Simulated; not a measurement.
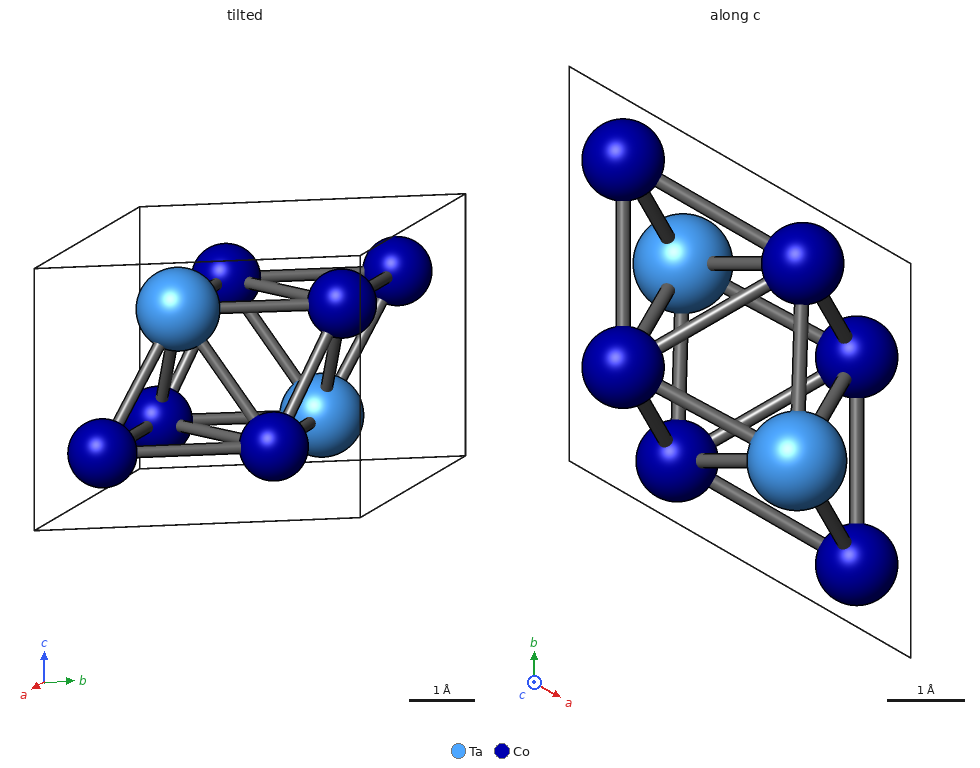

Shown here is a ball-and-stick view of the crystal, taken slightly off an axis and along the c axis. The outline marks the conventional unit cell. Cell: a = 5.17 Å, b = 5.17 Å, c = 4.15 Å, α = 90.00°, β = 90.00°, γ = 120.00°.

The cell started as a structure listed in the Materials Project. Earlier steps of the study may have refined or changed the cell and positions. It was run through an electronic-structure code as a DFT input.

Q: In words:

A: It has the composition TaCo$_{3}$. It is primitive hexagonal, space group P6_3/mmc (No. 194). Counting shared atoms by their share gives 2 Ta, 6 Co, or 8 atoms. With all contacts inside bonding distance counted, the coordination numbers are Ta 12 and Co 12. Some metal-metal contacts may not be counted.

The numbers come from DFT r2SCAN, scalar-relativistic, plane waves, PAW, using a plane-wave cutoff of 500 eV, k-point mesh 12×12×10, Gaussian smearing of 0.1 eV, no spin polarisation (a spin-restricted run, not always the ground state).

Q: Predict the gap.

A: No gap: in this calculation bands cross the Fermi level.

Q: How charged are the atoms, by the Bader scheme?

A: Ta +1.32 e; Co -0.44 e.

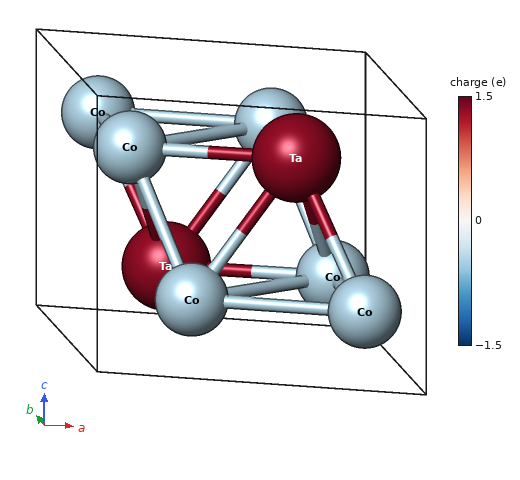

The atoms coloured by those charges. The run's cell of 8 atoms is drawn.

Q: Is the structure relaxed at this level of theory?

A: No. The largest force is 0.07 eV/Å, on Co. The pressure is -7.5 GPa, so the cell would contract.

Cost: the r2SCAN single point behind this (8 atoms in its input) took 7.5 min of wall time on one thread of Arm Neoverse V2, with a peak memory of 1.5 GiB. The command was `dft run input.yaml --threads 1 --pin off --max-ram 2560MiB --backend cpu --events-out ev --progress --plain --runs-dir out`. The host was shared, and the program was a development build.
